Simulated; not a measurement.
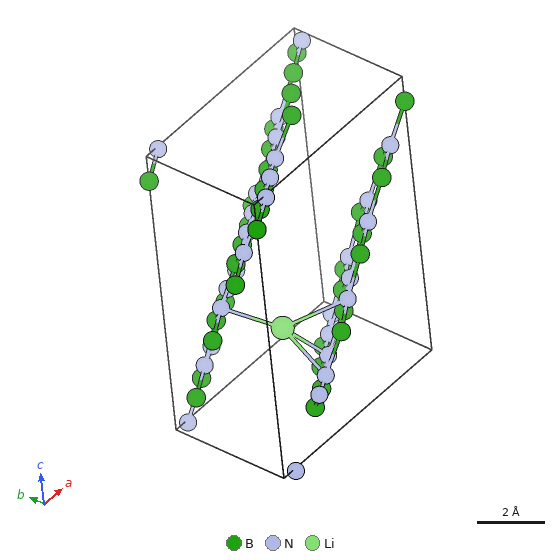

Crystal structure, ball-and-stick style, seen slightly off an axis. The parallelepiped is the supercell. The host is BN, in a cell of 48 sites, and the cell is neutral.

Q: Identify the point defect.

A: An interstitial lithium atom. It is bonded to four N at about 2.0 to 2.2 Å.

Level of theory and settings: DFT PBE+D3(BJ), scalar-relativistic, plane waves, PAW, plane waves up to 420 eV, k-point mesh 2×2×2, Gaussian smearing of 0.01 eV, collinear spins.

Q: Does the defect leave unpaired spin?

A: Yes, 1.0 μB in the cell.

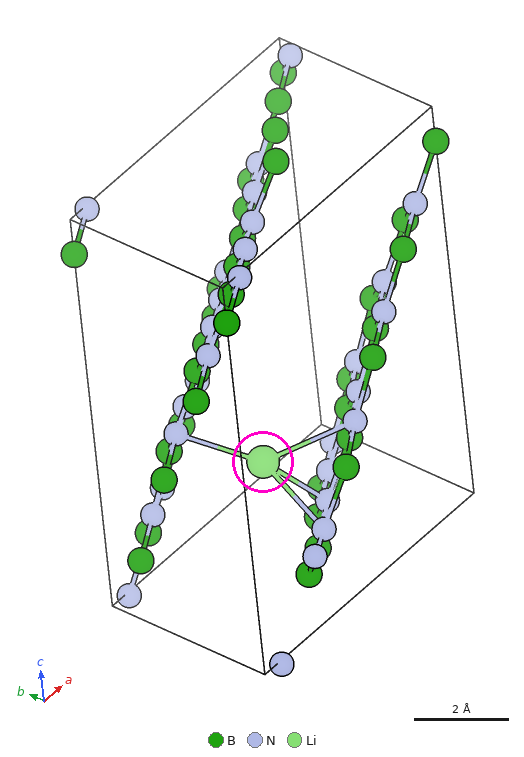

The same cell with a ring at the defect's site.

The atoms were relaxed in the host's cell with DFT PBE+D3(BJ), scalar-relativistic, plane waves, PAW.

A run of the PBE+D3(BJ) relaxation behind this (49 atoms in its input) took 3.6 min (wall time) on 4 threads of Arm Neoverse V1, with a peak memory of 1.6 GiB. The machine was shared with other jobs. The program was a development build.
